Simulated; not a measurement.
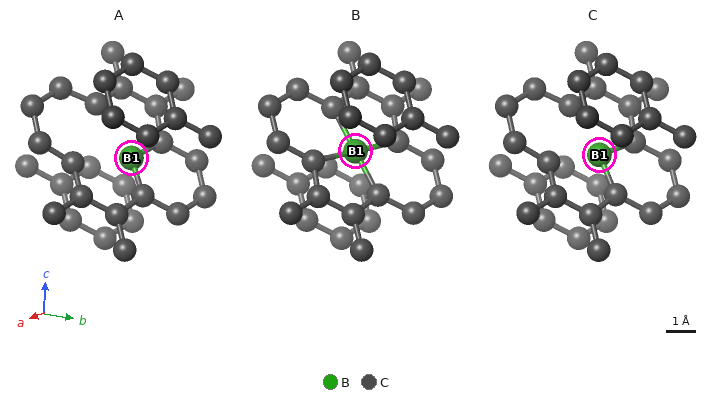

3 geometries from a converged minimum-energy path of a defect cell of composition BC30 (31 atoms in the cell), shuffled. A ball-and-stick model of the atoms within 4.1 Å of the middle of the path, seen slightly off an axis. The moving atom is ringed, with any periodic copies. Bonds to atoms that aren't drawn are left out.

Level of theory: DFT PBE+D3(BJ), scalar-relativistic, plane waves, PAW. Set-up: plane-wave cutoff 420 eV; k-point mesh 2 × 2 × 2; Gaussian smearing 0.02 eV; spin collinear; 3 movable images; climbing image.

Q: One of them is the converged climbing image. Which?

A: B. In order along the path, whose images run from 0 to 4: B (image 2, +0.52 eV), C (image 3, +0.23 eV), A (image 4, 0.00 eV). The B atom travels furthest, 1.05 Å from end to end, along [−1 2 −1], on a straight line. At the highest image its nearest neighbour (C) is 1.81 Å away, against 1.52 Å at the start, and the surrounding atoms stand up to 0.09 Å off the mean of their end positions. Breaking: 2 B–C (1.52 → 2.30–2.31 Å). Forming: 2 B–C (2.30–2.31 → 1.52 Å).

Limits of the set-up: the k-point mesh may be coarse for a cell with partly filled bands; the periodic images lie only 6.6 Å apart, so the values are limited by the cell's size.

Cost: 3.4 min on 4 threads of Intel(R) Xeon(R) Platinum 8488C (Sapphire Rapids), on a shared host, peak memory 1.7 GiB.
